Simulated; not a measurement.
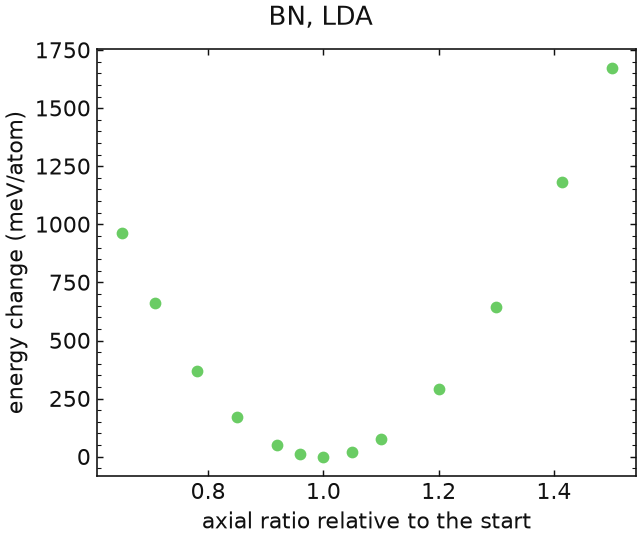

The plot gives the computed energy change against relative axial ratio for BN, space group F-43m (No. 216).

The given structure:
```
CELL_PARAMETERS angstrom
0.00000 1.81300 1.81300
1.81300 0.00000 1.81300
1.81300 1.81300 0.00000
ATOMIC_POSITIONS crystal
B 0.00000 0.00000 0.00000
N 0.75000 0.75000 0.75000
```

Computed with an electronic-structure code: deformation of a crystal at fixed volume, lengths along the axis scaled against those across it, fractional coordinates fixed, by plane-wave density functional theory with PAW datasets, free energies less that of the undisturbed cell, pressure positive in compression; scalar-relativistic. Level: LDA, no spin polarisation.

wave cutoff 420 eV; k mesh 12×12×12; occupations Gaussian; smearing width 0.05 eV; k shift (0, 0, 0) (mesh steps); start as given; path tetragonal; axis direction (0, 0, 1) (Cartesian unit vector).

From this curve and the settings, what does the calculation give for the pressure and gap on the k mesh at the same points?

The pressure rises from −19.7 GPa at relative axial ratio 0.650 to −6.3 GPa at 1.500. The gap on the k mesh is zero at relative axial ratio 0.650 and 1.500 and open elsewhere, at most 4.350 eV at 1.000.

```
axial ratio relative to the start  pressure (GPa)  gap on the k mesh (eV)
                            0.650           -19.7                   0.000
                            0.707           -18.0                   0.637
                            0.780           -16.0                   1.165
                            0.850           -14.9                   1.968
                            0.920           -14.3                   2.983
                            0.960           -14.2                   3.646
                            1.000           -14.2                   4.350
                            1.050           -14.2                   3.908
                            1.100           -14.2                   3.487
                            1.200           -13.8                   2.680
                            1.300           -12.5                   1.832
                            1.414            -9.6                   0.786
                            1.500            -6.3                   0.000
```

Limits of the calculation: gap closes along the scan on a mesh chosen for the insulator; reference crystal is not relaxed.

Cost: 13 of the runs behind this (LDA single point; inputs of 2 atoms) took 1.6 to 3.3 s of wall time each (median 3.2 s), on one thread (processor not recorded). The program was a development build.
